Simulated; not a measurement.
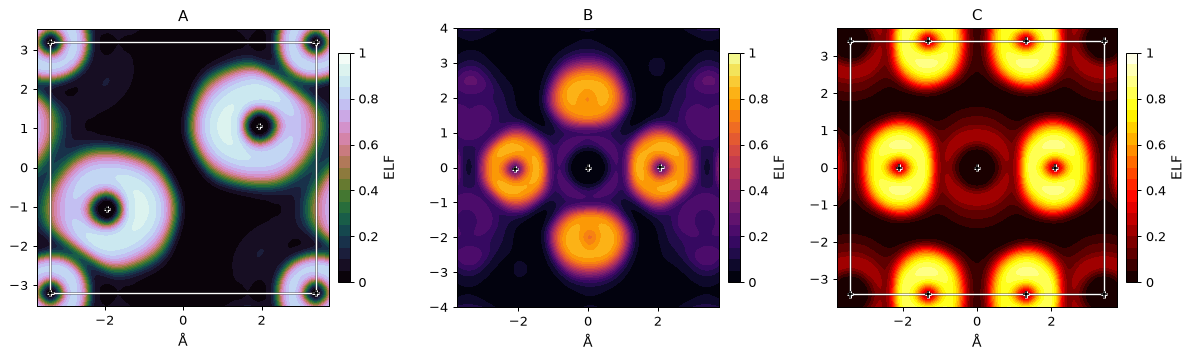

The ELF of 3 systems, each on a plane through atoms (crosses mark nuclei in the plane).

Level of theory: DFT PBE, scalar-relativistic, plane waves, PAW.

System 1: CuSn$_{8}$O$_{16}$ (cell with a defect), the (100) plane of the calculation cell. The program warned that a starting moment wasn't kept; spin-polarised, but the moments vanished.

```yaml
crystal:
  lattice:
    - [4.82719, -4.82719, 0.00000]
    - [-4.82719, -4.82719, 0.00000]
    - [0.00000, 4.82719, -6.47630]
  atoms:
    - { symbol: Sn, position: [0.62913, 0.12680, 0.25250] }
    - { symbol: Sn, position: [0.37537, 0.89461, 0.76086] }
    - { symbol: Sn, position: [0.13585, 0.62664, 0.25248] }
    - { symbol: Sn, position: [0.89794, 0.36715, 0.76082] }
    - { symbol: Sn, position: [0.24118, 0.23835, 0.49764] }
    - { symbol: Sn, position: [0.00940, 0.00039, 0.00626] }
    - { symbol: Sn, position: [0.76895, 0.76023, 0.49764] }
    - { symbol: Sn, position: [0.50935, 0.50680, 0.00624] }
    - { symbol: O, position: [0.32662, 0.12491, 0.25775] }
    - { symbol: O, position: [0.07407, 0.88325, 0.75578] }
    - { symbol: O, position: [0.82918, 0.63001, 0.24804] }
    - { symbol: O, position: [0.57948, 0.36003, 0.75602] }
    - { symbol: O, position: [0.93134, 0.11891, 0.24804] }
    - { symbol: O, position: [0.68909, 0.89714, 0.75612] }
    - { symbol: O, position: [0.44360, 0.63378, 0.25772] }
    - { symbol: O, position: [0.19421, 0.37343, 0.75579] }
    - { symbol: O, position: [0.77439, 0.44691, 0.50219] }
    - { symbol: O, position: [0.50426, 0.20449, 0.01037] }
    - { symbol: O, position: [0.25093, 0.94194, 0.50288] }
    - { symbol: O, position: [0.01029, 0.69267, 0.00124] }
    - { symbol: O, position: [0.76446, 0.06184, 0.50287] }
    - { symbol: O, position: [0.50338, 0.80953, 0.00129] }
    - { symbol: O, position: [0.24020, 0.55610, 0.50210] }
    - { symbol: O, position: [0.01858, 0.30681, 0.01034] }
    - { symbol: Cu, position: [0.57257, 0.56694, 0.63264] }
```

System 2: ZrS$_{2}$, the (110) plane of the conventional cell. Space group P-3m1; a structure from a database of computed crystals, not necessarily the ambient phase.

System 3: SnO$_{2}$, the (001) plane of the calculation cell. Space group P4₂/mnm; a structure from a database of computed crystals, not necessarily the ambient phase.

```
Sn O
1.0
     4.82719   -4.82719    0.00000
    -4.82719   -4.82719    0.00000
     0.00000    4.82719   -6.47630
Sn O
8 16
Direct
  0.62500 0.12500 0.25000
  0.37500 0.87500 0.75000
  0.12500 0.62500 0.25000
  0.87500 0.37500 0.75000
  0.25000 0.25000 0.50000
  0.00000 0.00000 0.00000
  0.75000 0.75000 0.50000
  0.50000 0.50000 0.00000
  0.31842 0.12500 0.25000
  0.06842 0.87500 0.75000
  0.81842 0.62500 0.25000
  0.56842 0.37500 0.75000
  0.93158 0.12500 0.25000
  0.68158 0.87500 0.75000
  0.43158 0.62500 0.25000
  0.18158 0.37500 0.75000
  0.75000 0.44342 0.50000
  0.50000 0.19342 0.00000
  0.25000 0.94342 0.50000
  0.00000 0.69342 0.00000
  0.75000 0.05658 0.50000
  0.50000 0.80658 0.00000
  0.25000 0.55658 0.50000
  0.00000 0.30658 0.00000
```

Question: Which map belongs to which system?

Answer: Panel A is system 2, ZrS$_{2}$: the plane holds Zr and S. Zr–S (2.57 Å): the ELF peaks at about 0.85 in the valence shell of S, 0.8 Å from its nucleus, and is about 0.40 at the midpoint. Panel B is system 1, CuSn$_{8}$O$_{16}$: the plane holds Sn and O. Sn–O (2.08 Å): the ELF peaks at about 0.80 in the valence shell of O, 0.6 Å from its nucleus, and is about 0.25 at the midpoint: no shared electron pair shows on this line. Panel C is system 3, SnO$_{2}$: the plane holds Sn and O. Sn–O (2.09 Å): the ELF peaks at about 0.80 in the valence shell of O, 0.6 Å from its nucleus, and is about 0.25 at the midpoint: no shared electron pair shows on this line.

Wall times: PBE cell relaxation (3 atoms), 1.4 s on 4 threads of Intel Xeon 6975P-C (Granite Rapids); PBE single point (24 atoms), 4.1 s on 4 threads of Intel Xeon Platinum 8488C (Sapphire Rapids); PBE relaxation (25 atoms), 9.8 min on 4 threads of Intel Xeon Platinum 8488C (Sapphire Rapids). Launch command of the longest: `dft run input.yaml --threads 4 --pin off --max-ram 10240MiB --backend cpu --events-out ev --progress --plain --runs-dir out`. This isn't a like-for-like benchmark. The hosts were shared, and the program was a development build.
